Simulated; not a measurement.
Run report: Al$_{3}$Cu, single-point calculation

- system: Al$_{3}$Cu (P4/mmm, 4 atoms in the cell)
- method: DFT r2SCAN, scalar-relativistic, plane waves, PAW, no spin polarisation

The structure derives from a Materials Project entry. Figures and captions count atoms from 1; the log counts them from 0 in places.

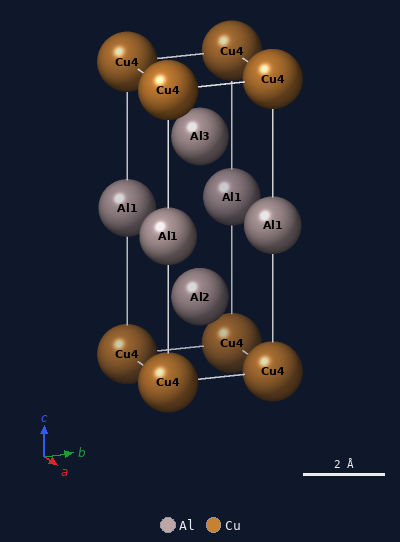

*The input geometry (spheres-only view of the cell of the calculation, seen slightly off an axis; atoms are numbered from 1 in the order of the input).*

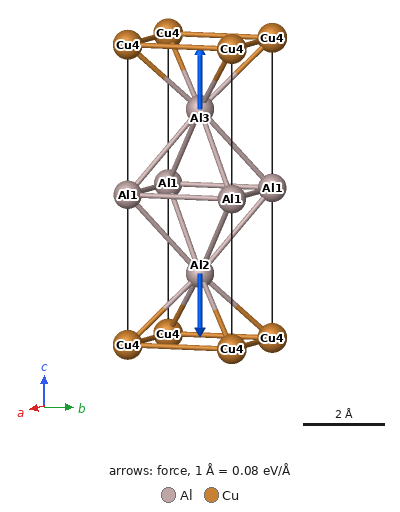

*Forces on the atoms as blue arrows (ball-and-stick view of the cell of the calculation, seen slightly off an axis; atoms are numbered from 1 in the order of the input).*

The largest act on Al2, Al3 (0.13 eV/Å). The geometry is not a stationary point of this energy.

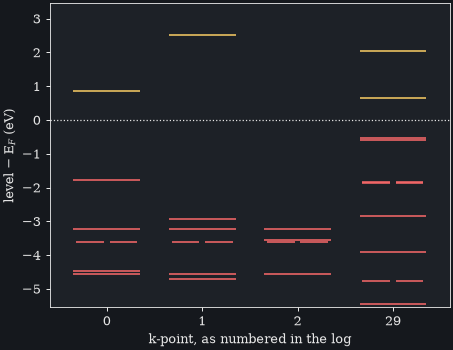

*Kohn–Sham levels near the Fermi level (dotted) at the few k-points that the log prints; levels within 0.02 eV of each other stand side by side.*

The system is metallic on the full mesh.

These pictures come from the run below.

Input
```yaml
crystal:
  lattice:
    - [2.7784054294, 0.0, 0.0]
    - [0.0, 2.7784054294, 0.0]
    - [0.0, 0.0, 7.51340341]
  atoms:
    - { symbol: Al, position: [0.0, 0.0, 0.5] }
    - { symbol: Al, position: [0.5, 0.5, 0.22611551] }
    - { symbol: Al, position: [0.5, 0.5, 0.77388449] }
    - { symbol: Cu, position: [0.0, 0.0, 0.0] }
basis:
  ecutwfc: 500
kpoints:
  mp_grid: { grid: [6, 6, 4] }
hamiltonian:
  xc: r2scan
scf:
  occupations: { method: gaussian, width: 0.1 }
output:
  forces: true
  stress: true
  eigenvalues: true
```

Run as:
```bash
dft run input.yaml --threads 1 --pin off --max-ram 2560MiB --backend cpu --events-out ev --progress --plain --runs-dir out
```

Output
```
Engine: dft, aarch64-unknown-linux-gnu
Pseudopotentials: kind: paw
Pseudopotential: Al, paw, valence charge 3, recommended cutoff 500 eV (meta_gga), Al.paw
Pseudopotential: Cu, paw, valence charge 19, recommended cutoff 500 eV (meta_gga), Cu.paw
Functional definition: r2SCAN
  parameter k0 = 0.174
  parameter k1 = 0.065
  parameter a1 = 4.9479
  exchange = r2scan_x(k0 = k0, k1 = k1, a1 = a1)
  correlation = r2scan_c
Crystal: 4 atoms, lattice volume = 58.000 Å³
Basis set: ecut = 500 eV, 1459 PW (Γ), exchange–correlation on 96×96×240 points (64 copies of the dense FFT grid, shifted against one another)
Bands: 18, of which v1, the nominal top of the filled ones, is band 14 counted from 1 (13 counted from 0)
Symmetry: 16 space group operations
Space group: P4/mmm (ITA 123), of the structure as read, at distance tolerance 3.9e-5 Å
k-points: 30 of 144
Non-local potential: Al, projectors of the file, l = 0: 2, l = 1: 2, l = 2: 1
Non-local potential: Cu, projectors of the file, l = 0: 3, l = 1: 2, l = 2: 3, l = 3: 1
PAW form: soft (Blöchl's): semilocal exchange-correlation on the pseudo side does not see the compensation charge
PAW frozen core: Al, regenerated for the run's functional (the file was generated under x = pbe(κ = 0.804, μ = 0.2195149727645171), c = pbe(β = 0.06672455060314922))
PAW frozen core: Cu, regenerated for the run's functional (the file was generated under x = pbe(κ = 0.804, μ = 0.2195149727645171), c = pbe(β = 0.06672455060314922))
PAW one-centre angular grid: Al, 302 points (default); XC on 160 Gauss nodes
PAW one-centre angular grid: Cu, 590 points (default); XC on 160 Gauss nodes
Initial density: superposition of atomic densities (neutral atoms: chi_scale 0, normalization atom), corrected by the library's trained network
Initial wavefunctions: pseudopotential atomic-orbital guess
Functional: x = r2scan, c = r2scan; τ floored in thin density (d = 2e-4 eV/Å³)
SCF iter   1: F=—  HF=-8252.892853 eV  |F-HF|=—  |Δ(HF+E_count)|=         —  Δρ=2.18e-2  dr2=2.58e-1  dr2_τ=1.60e-2  ethr=1.77e-3  ⟨swp⟩=6.0  Hψ=2894  notcnv=0
preconditioner: auto → Kerker (q_TF=auto, 2.416 Å⁻¹)  [metal: Δε(μ)=0.081 eV  Ē_g=7.944 eV  σ=0.100 eV  W_gap=0.43  n_scr=16 (ndim 8)  ℏωp=21.8 eV  f_vac=0.000  D(μ)=1.75/eV (n_scr^D=8)]
SCF iter   2: F=—  HF=-8252.917266 eV  |F-HF|=—  |Δ(HF+E_count)|=   2.44e-2  Δρ=1.79e-2  dr2=9.93e-2  dr2_τ=1.04e-3  ethr=9.20e-4  ⟨swp⟩=2.1  Hψ=1132  notcnv=0  defer=11
preconditioner: auto → none  [insulator: Δε(μ)=0.193 eV  Ē_g=7.707 eV  σ=0.100 eV  W_gap=0.55  n_scr=16 (ndim 8)  ℏωp=21.8 eV  f_vac=0.000  D(μ)=1.90/eV (n_scr^D=16)  ε∞_Penn≈9.0]
SCF iter   3: F=—  HF=-8252.888310 eV  |F-HF|=—  |Δ(HF+E_count)|=   2.90e-2  Δρ=2.80e-3  dr2=1.91e-2  dr2_τ=7.99e-5  ethr=3.55e-4  ⟨swp⟩=2.0  Hψ=868  notcnv=0  defer=11
SCF iter   4: F=—  HF=-8252.885887 eV  |F-HF|=—  |Δ(HF+E_count)|=   2.42e-3  Δρ=2.56e-3  dr2=6.20e-3  dr2_τ=3.53e-5  ethr=6.81e-5  ⟨swp⟩=1.7  Hψ=684  notcnv=0  defer=11
SCF iter   5: F=—  HF=-8252.885078 eV  |F-HF|=—  |Δ(HF+E_count)|=   8.08e-4  Δρ=6.64e-4  dr2=3.80e-4  dr2_τ=4.62e-6  ethr=2.21e-5  ⟨swp⟩=1.1  Hψ=707  notcnv=0  defer=11
SCF iter   6: F=—  HF=-8252.885088 eV  |F-HF|=—  |Δ(HF+E_count)|=   9.59e-6  Δρ=3.30e-4  dr2=9.01e-5  dr2_τ=8.94e-7  ethr=1.36e-6  ⟨swp⟩=2.3  Hψ=775  notcnv=0  defer=11
SCF iter   7: F=—  HF=-8252.885077 eV  |F-HF|=—  |Δ(HF+E_count)|=   1.13e-5  Δρ=7.77e-5  dr2=5.22e-6  dr2_τ=3.90e-8  ethr=3.22e-7  ⟨swp⟩=2.1  Hψ=785  notcnv=0  defer=11
SCF iter   8: F=—  HF=-8252.885076 eV  |F-HF|=—  |Δ(HF+E_count)|=   4.59e-7  Δρ=2.17e-5  dr2=3.93e-7  dr2_τ=9.66e-10  ethr=1.86e-8  ⟨swp⟩=2.0  Hψ=786  notcnv=0  defer=11
SCF iter   9: F=-8252.885076 eV  HF=-8252.885076 eV  |F-HF|=2.36e-9  |Δ(HF+E_count)|=   2.45e-8  Δρ=3.57e-6  dr2=4.46e-9  dr2_τ=1.38e-11  ethr=3.57e-10  ⟨swp⟩=5.8  Hψ=2225  notcnv=0
SCF 1 converged in 9 iterations: F = -8252.885076 eV  dr2 = 4.46e-9
  greatest PAW one-centre occupation: 1.000 electrons in one spin orbital (limit 2), on the Cu atom at site 3 (counted from 0), in its partial waves of l = 0
SCF converged after 9 iterations
Free energy (F): -8252.885076 eV
Harris-Foulkes:  -8252.885076 eV  (|F-HF|=2.36e-9)
Internal energy: -8252.875715 eV  (E = F + TS)
E sigma→0 (E₀):  -8252.880395 eV
Entropy (-TS):   -0.009361 eV (-2.340 meV/atom)
Fermi energy:    10.310303 eV
--- Per-component energies (eV) ---
  E_band       = -473.614437
  E_kinetic    = 371.091737
  E_local      = -7472.162645  (includes V_loc(G=0)·N_el)
  E_nonlocal   = 420.704796
  E_hartree    = 3455.332079
  E_xc         = -195.594451
  E_vxc        = -220.982709  (∫ρ·V_xc dr)
  E_paw        = -3094.614064  (= ΣΔE_a)
  E_vpaw       = -496.023345  (= ΣTr[D̂ρ^β])
  E_aug_tail   = 0.000145  (compensation charges beyond the density's cutoff)
  E_vtau       = 13.100770  (kinetic-family band-sum trace: ∫τ·v_τ [+ j·A + Jᵃ·Aᵃ] dr)
  E_ewald      = -1737.151879
  E_core_change = -0.481432  (= ΣΔE_core)
  E_smearing   = -0.009361  (= −TS)
  E_closure    = 0.000000  (closes the sum)
  Σ components = -8252.885076   (vs F -8252.885076, Δ=0.00e0)
--- Forces (eV/Å), atoms counted from 1 ---
  atom   1  Al    -0.00000000     0.00000000     0.00000000
  atom   2  Al     0.00000000     0.00000000    -0.12853657
  atom   3  Al    -0.00000000     0.00000000     0.12853657
  atom   4  Cu    -0.00000000     0.00000000     0.00000000
  max |Σ_I F_I| component: 4.93e-32 eV/Å
--- Stress (GPa, compression-positive) ---
        0.088376       0.000000       0.000000
        0.000000       0.088376       0.000000
        0.000000       0.000000       1.632575
  P = ⅓ Tr σ = 0.6031 GPa (6.031 kbar)
--- Band table (eV; the first three rows and the last of 30) ---
  k-point 0: bands = ["-107.1257", "-62.9753", "-62.9030", "-62.9030", "-1.5696", "1.0262", "1.4032", "5.7522", "5.8344", "6.6945", "6.6945", "7.0838", "8.5442", "11.1715", "16.9152", "17.4224", "17.4224", "18.6685"]
  k-point 1: bands = ["-107.1257", "-62.9753", "-62.9030", "-62.9030", "-1.3979", "0.0136", "2.7071", "5.6044", "5.7522", "6.6944", "6.6944", "7.0838", "7.3925", "12.8329", "16.9119", "17.5863", "17.5863", "18.6138"]
  k-point 2: bands = ["-107.1257", "-62.9753", "-62.9030", "-62.9030", "-0.9916", "-0.7298", "4.1514", "4.6055", "5.7523", "6.6944", "6.6944", "6.7456", "7.0838", "14.9953", "16.5542", "16.9084", "17.9658", "17.9658"]
  k-point 29: bands = ["-107.1230", "-62.9716", "-62.9226", "-62.9226", "4.8540", "5.5557", "5.5557", "6.4069", "7.4584", "8.4385", "8.4385", "8.4770", "8.4770", "9.7159", "9.7743", "10.9731", "12.3625", "13.8125"]
```

Summary

```json
{"quantity": "outcome", "value": "converged"}
{"quantity": "space group (tolerance 0.01 Å)", "value": "P4/mmm (123)"}
{"quantity": "electrons treated", "value": "28"}
{"quantity": "free energy", "value": "−8252.8851 eV"}
{"quantity": "Fermi energy", "value": "10.310 eV"}
{"quantity": "gap on the k-point mesh", "value": "none (metallic)"}
{"quantity": "pressure", "value": "0.60 GPa"}
{"quantity": "largest force (length of the vector)", "value": "0.129 eV/Å"}
{"quantity": "hardware", "value": "1 thread of Arm Neoverse V2, 24 GiB of memory available, shared host"}
{"quantity": "wall time", "value": "5.6 s"}
{"quantity": "peak memory", "value": "0.47 GiB"}
```
